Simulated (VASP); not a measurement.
# A series of single points on CdS

System: CdS (4 atoms in the cell).
Method: Kohn-Sham DFT of a periodic cell, PBE, VASP PAW PBE potentials, recommended, no spin polarisation (VASP 6.6.1).

The 7 runs differ only in the geometry, by an even scaling of the cell at fixed fractional positions. The structure derives from an entry of the Crystallography Open Database.

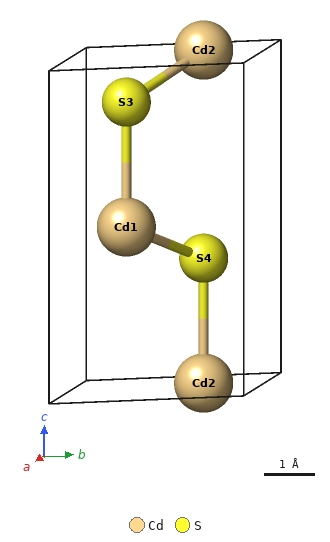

Figure 1. The structure of run 4 (ball-and-stick view of the cell of the calculation, seen slightly off an axis; atoms are numbered from 1 in the order of the input).

### INCAR of run 4
```
PREC = Accurate
ENCUT = 520
EDIFF = 1E-7
ISMEAR = -1
SIGMA = 0.05
LREAL = False
LASPH = True
NELM = 80
ALGO = Normal
ISIF = 2
LWAVE = False
LCHARG = False
GGA = PE
NBANDS = 26
```

### KPOINTS of run 4
```
regular mesh
0
Gamma
  7 7 4
```

### POSCAR of run 4
```
CdS
1.0
    4.1500000000      0.0000000000      0.0000000000
   -2.0750000000      3.5940054257      0.0000000000
    0.0000000000      0.0000000000      6.7370000000
Cd S
2 2
Direct
    0.6666666667      0.3333333333      0.5000000000
    0.3333333333      0.6666666667      0.0000000000
    0.6666666667      0.3333333333      0.8750000000
    0.3333333333      0.6666666667      0.3750000000
```

Command:
```bash
cat potpaw_PBE.64/Cd/POTCAR potpaw_PBE.64/S/POTCAR > POTCAR
mpirun -np 1 vasp_std > vasp.out
```

Run 6 has the same physical settings and fractional positions; its lattice vectors (Å) are:
```
   4.204612    0.000000    0.000000
  -2.102306    3.641300    0.000000
   0.000000    0.000000    6.825655
```

### Results, with one run withheld

```csv
run,volume per atom (Å³),"free energy per atom, from the lowest run given (meV)",pressure (GPa),gap on the mesh (eV)
1,23.614,49.82,6.96,1.34
2,24.116,30.60,5.28,1.30
3,24.618,16.40,3.77,1.25
4,25.121,6.67,2.42,1.20
5,25.623,0.96,1.20,1.15
6,26.126,?,?,?
7,26.628,0.00,−0.87,1.06
```

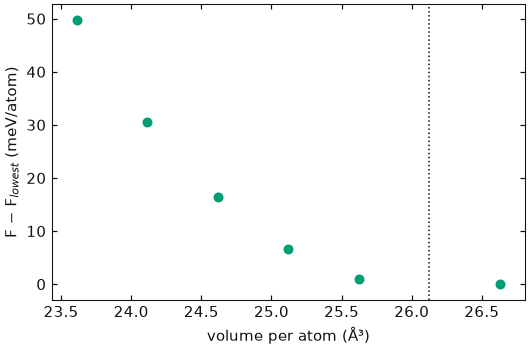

Figure 2. Free energy per atom of the runs given; the dotted line marks run 6.

Estimate the energy of run 6 from the others.

A cubic polynomial in V^(−2/3) (the Birch–Murnaghan form), fitted to the 6 runs given, misses them by at most 0.01 meV per atom. With x = V^(−2/3) − 0.11721 Å⁻², it reads F = 10.04 + 5889.9 x + 7.83e+05 x² + 2.2958e+06 x³ (meV per atom). At run 6 it gives −1.13 meV per atom, and the run itself gives −1.15. The slope of the fit gives a pressure −dF/dV of 0.13 GPa there, and the run prints 0.11 GPa. The fit has its minimum at 26.192 Å³ per atom, where V d²F/dV² gives 52.9 GPa. Cell shape and fractional positions are held, so this is the stiffness under even scaling; the relaxed bulk modulus wasn't computed. The gap on the mesh goes, without turning, from 1.34 eV in run 1 to 1.06 eV in run 7; run 6 has 1.10 eV. These are gaps of this functional on this mesh, which can miss the band edges; they aren't the measured gap.

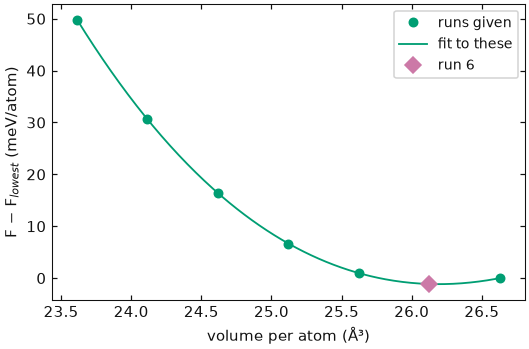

Figure 3. The fit and the withheld run.

### OSZICAR and lines of OUTCAR (run 6)
```
N       E                     dE             d eps       ncg     rms          rms(c)
DAV:   1     0.244170588869E+03    0.24417E+03   -0.17556E+04  1256   0.126E+03
DAV:   2     0.275112633415E+00   -0.24390E+03   -0.23612E+03  1372   0.315E+02
DAV:   3    -0.132607948088E+02   -0.13536E+02   -0.13449E+02  1482   0.742E+01
DAV:   4    -0.134003314822E+02   -0.13954E+00   -0.13941E+00  1438   0.734E+00
DAV:   5    -0.134024803238E+02   -0.21488E-02   -0.21487E-02  1484   0.905E-01    0.103E+01
DAV:   6    -0.123192737879E+02    0.10832E+01   -0.19498E+00  1622   0.138E+01    0.827E+00
DAV:   7    -0.123006098519E+02    0.18664E-01   -0.65816E-01  1286   0.431E+00    0.396E+00
DAV:   8    -0.122993708787E+02    0.12390E-02   -0.72313E-02  1346   0.262E+00    0.465E-01
DAV:   9    -0.122979420428E+02    0.14288E-02   -0.12864E-02  1372   0.135E+00    0.132E-01
DAV:  10    -0.122982593898E+02   -0.31735E-03   -0.11650E-03  1348   0.310E-01    0.121E-01
DAV:  11    -0.122984228025E+02   -0.16341E-03   -0.25417E-04  1396   0.106E-01    0.802E-02
DAV:  12    -0.122984140131E+02    0.87895E-05   -0.12566E-04  1314   0.791E-02    0.140E-02
DAV:  13    -0.122984145846E+02   -0.57157E-06   -0.16772E-05  1454   0.264E-02    0.886E-03
DAV:  14    -0.122984154049E+02   -0.82027E-06   -0.20990E-06  1278   0.117E-02    0.616E-03
DAV:  15    -0.122984152027E+02    0.20220E-06   -0.30928E-07  1352   0.302E-03    0.304E-03
DAV:  16    -0.122984151800E+02    0.22746E-07   -0.52112E-08   876   0.162E-03
   1 F= -.12298415E+02 E0= -.12298415E+02  d E =-.392200E-06
[... from OUTCAR:]
  free energy    TOTEN  =       -12.29841518 eV
  energy without entropy =      -12.29841479  energy(sigma->0) =      -12.29841498
 E-fermi :   1.4694     XC(G=0):  -8.9036     alpha+bet : -6.7322
  free  energy   TOTEN  =       -12.2984151800 eV
  energy  without entropy=      -12.2984147878  energy(sigma->0) =      -12.29841498
```

Wall-clock times with 4 atoms in the input: PBE single point, 38 s; PBE equation of state (6 runs), 37 to 43 s each. They ran on one MPI rank of Intel Xeon Platinum 8559C (Emerald Rapids). This isn't a like-for-like benchmark. The hosts were shared, so the times are rough.
